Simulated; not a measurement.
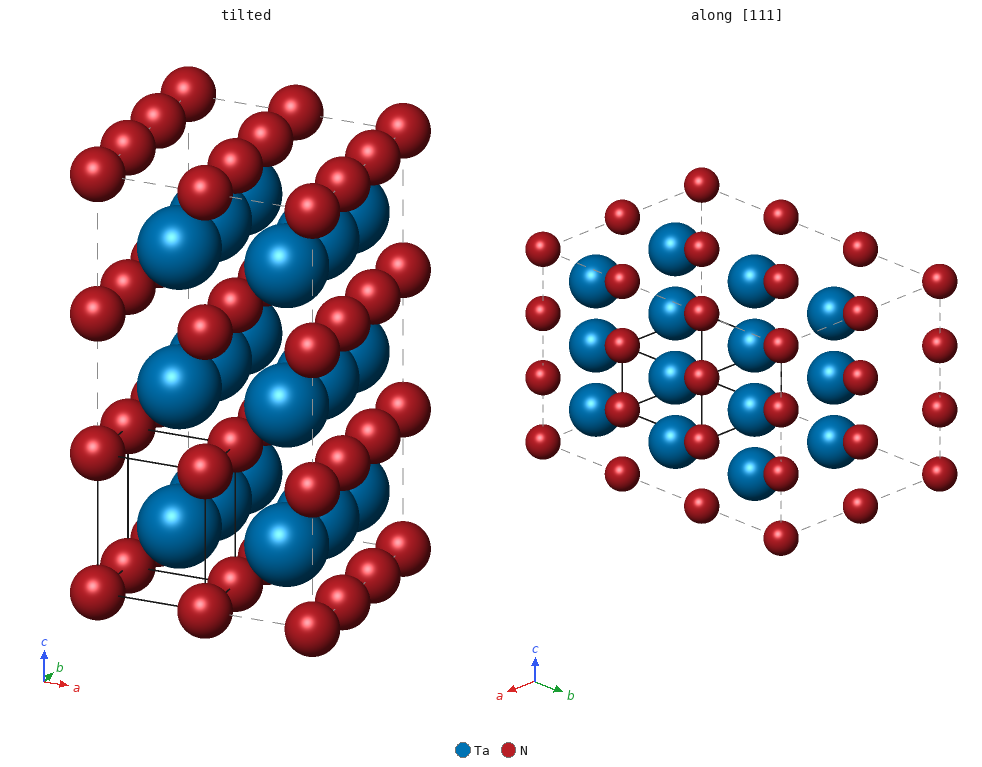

Spheres-only representation of a periodic structure, projected slightly off an axis and along [111]. A 2×3×3 array of cells is drawn; the conventional unit cell has the solid edges. Cell: a = 2.924 Å, b = 2.924 Å, c = 2.871 Å, α = 90.00°, β = 90.00°, γ = 120.00°.

Summary of the structure:

Its composition is TaN. Space group P-6m2 (No. 187), lattice primitive hexagonal. It belongs to the family called tungsten carbide (WC) type. With Z = 1, the cell contains 1 Ta, 1 N. Each Ta atom is coordinated by eight Ta and six N (about 2.9 Å to Ta, 2.2 Å to N). The coordination shell of N holds six Ta in a trigonal prismatic arrangement at about 2.2 Å.

The cell started as a structure as deposited in the Crystallography Open Database, with elements exchanged, so it need not be a known form of the compound. The picture shows the end point of a geometry optimisation with the program, DFT PBEsol, scalar-relativistic, plane waves, PAW.

Cost: the PBEsol cell relaxation behind this (16 atoms in its input) took 49 s of wall time on 2 threads of AMD EPYC 7R43 (Zen 3), with a peak memory of 0.66 GiB. The host was shared with other jobs. The program was a development build.
